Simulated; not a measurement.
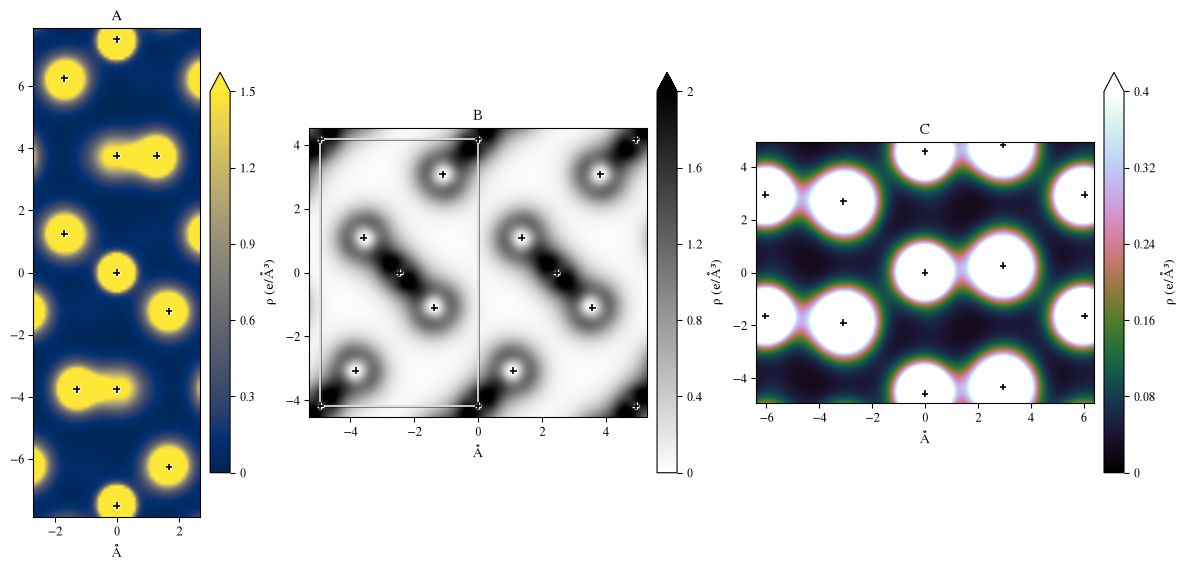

The valence pseudo-density of 3 systems, each on a plane through atoms (crosses mark nuclei in the plane).

These are results of DFT PBE+D3(BJ), scalar-relativistic, plane waves, PAW, not measurements.

System 1: MgCO3, the (100) plane of the conventional cell. Space group R-3c.

System 2: CS2, the (100) plane of the conventional cell. Space group Cmce; a cell that goes back to a database of computed crystals (as listed there, or changed since), not necessarily the ambient phase; computed pressure about 5 GPa in this cell.

```
C S
1.0
     5.46118    0.00000    0.00000
     0.00000    4.94109    0.00000
     0.00000    0.00000    8.35404
C S
4 8
Direct
  0.00000 0.00000 0.00000
  0.50000 0.50000 0.00000
  0.00000 0.50000 0.50000
  0.50000 0.00000 0.50000
  0.00000 0.22385 0.13116
  0.50000 0.72385 0.13116
  0.00000 0.27615 0.63116
  0.50000 0.77615 0.63116
  0.00000 0.72385 0.36884
  0.50000 0.22385 0.36884
  0.00000 0.77615 0.86884
  0.50000 0.27615 0.86884
```

System 3: SnTe, the (010) plane of the conventional cell. Space group Pnma; a generated structure, not necessarily the stable one.

```xyz
8
Lattice="12.0813 0.0000 0.0000 0.0000 4.4313 0.0000 0.0000 0.0000 4.5842" Properties=species:S:1:pos:R:3 pbc="T T T"
Sn    7.4423    3.3235    1.9685
Sn   10.6796    1.1078    4.2606
Sn    4.6390    1.1078    2.6157
Sn    1.4017    3.3235    0.3236
Te    1.6864    1.1078    2.3641
Te    7.7271    1.1078    4.5122
Te    4.3542    3.3235    0.0720
Te   10.3948    3.3235    2.2201
```

### Which map belongs to which system?

Panel A is system 1, MgCO3: the plane holds Mg, C and O. C–O (1.29 Å): ρ at the midpoint is about 2.8 e/Å³. Panel B is system 2, CS2: the plane holds C and S. C–S (1.56 Å): the density is about 1.8 e/Å³ at the midpoint. Panel C is system 3, SnTe: the plane holds Sn and Te. Sn–Te (2.96 Å): ρ at the midpoint is about 0.31 e/Å³.

Cost: 3 timed runs behind this (PBE+D3(BJ) cell relaxation; inputs of 6 to 10 atoms) took 52 s to 2.8 min of wall time each, on 2 to 4 threads of various AMD EPYC and Intel Xeon processors. Launch command of the longest: `dft run input.yaml --threads 4 --pin off --max-ram 10240MiB --backend cpu --events-out ev --progress --plain --runs-dir out`. The hosts were shared, and the program was a development build.
